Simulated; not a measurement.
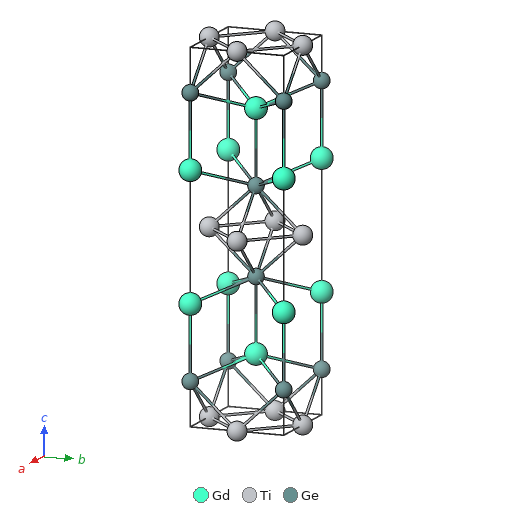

System: GdTiGe, space group I4/mmm (No. 139). The picture shows the conventional cell.

The given structure:
```xyz
6
Lattice="-2.0091 2.0091 7.7519 2.0091 -2.0091 7.7519 2.0091 2.0091 -7.7519" Properties=species:S:1:pos:R:3 pbc="T T T"
Gd    0.0000    0.0000    5.0209
Gd    0.0000    0.0000   10.4830
Ti    0.0000    2.0091    0.0000
Ti    2.0091    0.0000    0.0000
Ge    0.0000    0.0000    1.8581
Ge    0.0000    0.0000   13.6458
```

Input of one of the runs behind the figure:
```
crystal:
  lattice:
    - [-2.0095122507, 2.0095122507, 7.7490422036]
    - [2.0095122507, -2.0095122507, 7.7490422036]
    - [2.0095122507, 2.0095122507, -7.7490422036]
  atoms:
    - { symbol: Gd, position: [0.3240745512, 0.3240745512, 0.0], spin: 8.02 }
    - { symbol: Gd, position: [0.6759254488, 0.6759254488, 0.0], spin: 8.02 }
    - { symbol: Ti, position: [0.5, 0.0, 0.5] }
    - { symbol: Ti, position: [0.0, 0.5, 0.5] }
    - { symbol: Ge, position: [0.1197247463, 0.1197247463, 0.0] }
    - { symbol: Ge, position: [0.8802752537, 0.8802752537, 0.0] }
basis:
  ecutwfc: 420
  ecutrho_ratio: 4
kpoints:
  mp_grid: { grid: [8, 8, 8] }
hamiltonian:
  xc: pbe
  dispersion: d3bjatm
  hubbard:
    sites:
      - { species: Gd, l: f, u_eff: 6.0, starting_ns: start.occupation_matrices }
    ns_hold: { iters: 6 }
scf:
  occupations: { method: gaussian, width: 0.05 }
  lower_state_search: "off"
output:
  forces: true
  stress: true
  eigenvalues: true
  populations: true
magnetization:
  spin_polarized: true
relax:
  f_tol: 0.01
  max_steps: 40
  cell: { stress_tol: 0.1, fix: [volume] }
```

Command:
```bash
dft run input.yaml --threads 8 --pin off --max-ram 12288MiB --backend cpu --events-out ev --progress --plain --runs-dir out
```

Calculation: plane-wave density functional theory, PAW datasets, Gaussian smearing 0.05 eV: equation of state, the given zero-pressure cell scaled in volume with shape and atoms relaxed. Level: PBE with D3(BJ)-ATM, collinear spin. Hubbard U_eff: Gd 6 eV. The state reached is ferromagnetic.

```
                setting   value
exact exchange fraction       0
          fraction rule   fixed
     exchange screening   0 1/Å
            wave cutoff  420 eV
                 k mesh   8×8×8
```

V(given) is 20.86 Å³/atom.

Describe the result: the energy above the given cell and pressure against V/V(given). The V/V(given) takes the values 0.96, 0.98, 1.00, 1.02, 1.04.

The energy above the given cell is 9.72 meV/atom at V/V(given) 0.96 and 8.66 meV/atom at 1.04; the lowest computed point is at V/V(given) 1.00 (0.00 meV/atom). The pressure falls from 3.90 GPa at V/V(given) 0.96 to −3.21 GPa at 1.04, and changes sign near 1.00. The bulk modulus is 88 GPa. The bulk modulus pressure slope is 3.63. The gap on the k mesh is 0 eV.

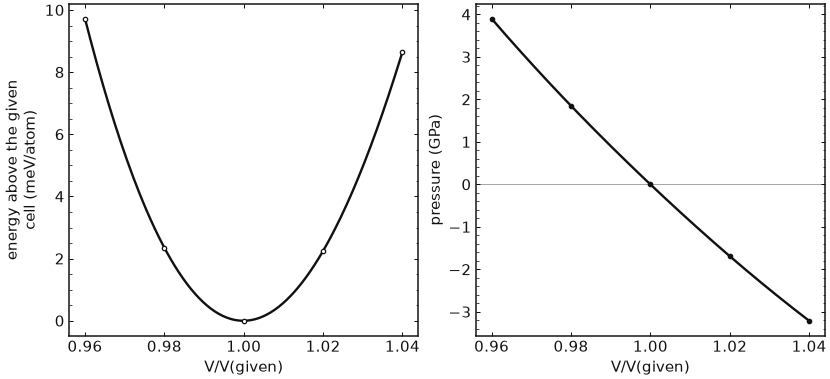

Keep in mind: filled bands differ between k-points; no spin-orbit coupling, which matters for these elements; state of the open shells carried from another run.

Time and hardware: 5 of the runs behind this (inputs of 6 atoms) took 74 to 87 s of wall time each (median 79 s), on 8 threads of Arm Neoverse V1. The hosts were shared, so the times are rough. The program was a development build.
